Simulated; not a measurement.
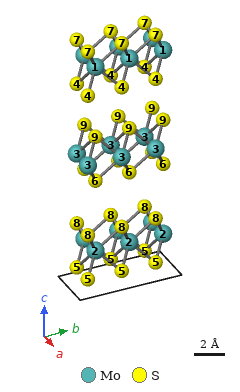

Solid MoS₂ (set up in P-6m2), before the relaxation. Style: ball-and-stick. Shown: the 2 × 3 repeat of the cell, outlined in the plane, without the vacuum, slightly off an axis.

The run lets cell and atoms move.

Computed with Kohn-Sham DFT of a periodic cell, LDA, built-in PAW.

Input
```yaml
crystal:
  lattice:
    - [3.1840155185, 0.0, 0.0]
    - [-1.5920077592, 2.757438325, 0.0]
    - [0.0, 0.0, 28.3873198]
  atoms:
    - { symbol: Mo, position: [0.3333333333, 0.6666666667, 0.22816477] }
    - { symbol: Mo, position: [0.3333333333, 0.6666666667, 0.77183523] }
    - { symbol: Mo, position: [0.6666666667, 0.3333333333, 0.0] }
    - { symbol: S, position: [0.6666666667, 0.3333333333, 0.17349309] }
    - { symbol: S, position: [0.6666666667, 0.3333333333, 0.71718751] }
    - { symbol: S, position: [0.3333333333, 0.6666666667, 0.94533412] }
    - { symbol: S, position: [0.6666666667, 0.3333333333, 0.28281249] }
    - { symbol: S, position: [0.6666666667, 0.3333333333, 0.82650691] }
    - { symbol: S, position: [0.3333333333, 0.6666666667, 0.05466588] }
hamiltonian:
  xc: lda
  pseudopotentials: { kind: paw }
kpoints:
  mp_grid: { grid: [7, 7, 1] }
scf:
  occupations: { method: fermi_dirac, width: 0.05 }
output:
  forces: true
  stress: true
  eigenvalues: true
relax:
  f_tol: 0.01
  max_steps: 40
  cell: { stress_tol: 0.05, p_target: 30.0 }
```

Command:
```bash
dft run input.yaml --threads 4 --pin off --max-ram 11264MiB --backend cpu --events-out ev --progress --plain --runs-dir out
```

Q: What does the optimiser find from here?

A: Over 23 accepted moves (24 points after the start) the energy rises by 236 meV per atom. The largest force component goes from 0.4 to 0.00056 eV/Å. At 1 point the geometry stayed and the basis and grid were re-selected for the new cell (energy shift of 0.5 meV per atom at most each time). The largest moves, 1.17 Å, are those of S4 and S8. S4 goes along the normal (−c). By element the largest moves are S 1.17 Å, Mo 1.14 Å. In the plane the drawn cell goes a 6.368 → 5.887 Å (−7.6 %), b 9.552 → 8.830 Å (−7.6 %). Among the contacts that change: S4–S9 3.842 → 2.766 Å, Mo1–Mo1 3.184 → 2.943 Å, Mo1–S7 2.405 → 2.312 Å, Mo1–S4 2.406 → 2.319 Å. Among the angles between lasting bonds that change: S6–Mo3–S9 80.3° → 85.7°, Mo3–S6–Mo3 82.9° → 78.8°, S6–Mo3–S6 82.9° → 78.8°. The space group stays P-6m2 (No. 187). The run took 81 s on 4 threads of Arm Neoverse V1, with other jobs on the host, peak memory 0.59 GiB.

The end point in the same view:

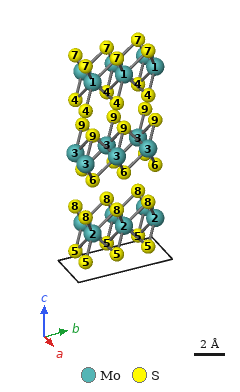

Limits of the set-up: without a dispersion correction the spacing of layers or molecules that only dispersion holds together is unreliable.
